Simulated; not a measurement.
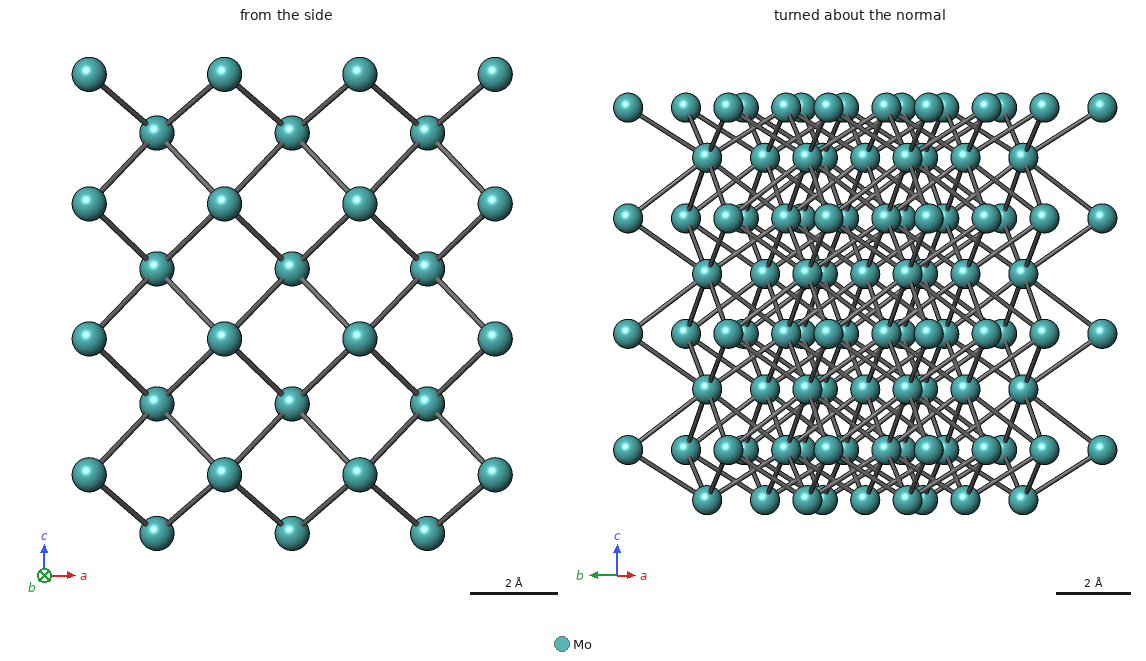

A ball-and-stick picture of a periodic slab, seen from the side and turned about the normal. The surface normal points up in side views; the vacuum is left out. 3×3 cells are drawn in the plane, with atoms at the edges repeated.

The cell holds 8 Mo. The slab was cut from bulk Mo (Im-3m).

### How far apart are the outermost atoms along the normal?

About 11 Å from the lowest to the highest atom.

### How many atomic planes are there, and what do they hold from the top down?

Eight planes: Mo / Mo / Mo / Mo / Mo / Mo / Mo / Mo.

### Which lattice plane is parallel to the surface?

(1 0 0).

Method used: DFT PBEsol, scalar-relativistic, plane waves, PAW. It ran with a kinetic-energy cutoff of 420 eV, an 11×11×1 grid in reciprocal space, Gaussian smearing of 0.1 eV, no spin polarisation.

### State the work functions.

3.93 eV on both faces.

Provenance: a structure based on an entry of the Crystallography Open Database, from which, or from its relaxed cell, a slab was cut. The atoms were relaxed in a fixed cell with DFT PBEsol, scalar-relativistic, plane waves, PAW.

Run time: the PBEsol relaxation behind this (8 atoms in its input) took 3.3 min on one thread of Intel Xeon Platinum 8259CL (Skylake/Cascade Lake), with a peak memory of 0.68 GiB. Launch command: `dft run input.yaml --threads 1 --pin off --max-ram 2560MiB --backend cpu --events-out ev --progress --plain --runs-dir out`. The host was shared, and the program was a development build.
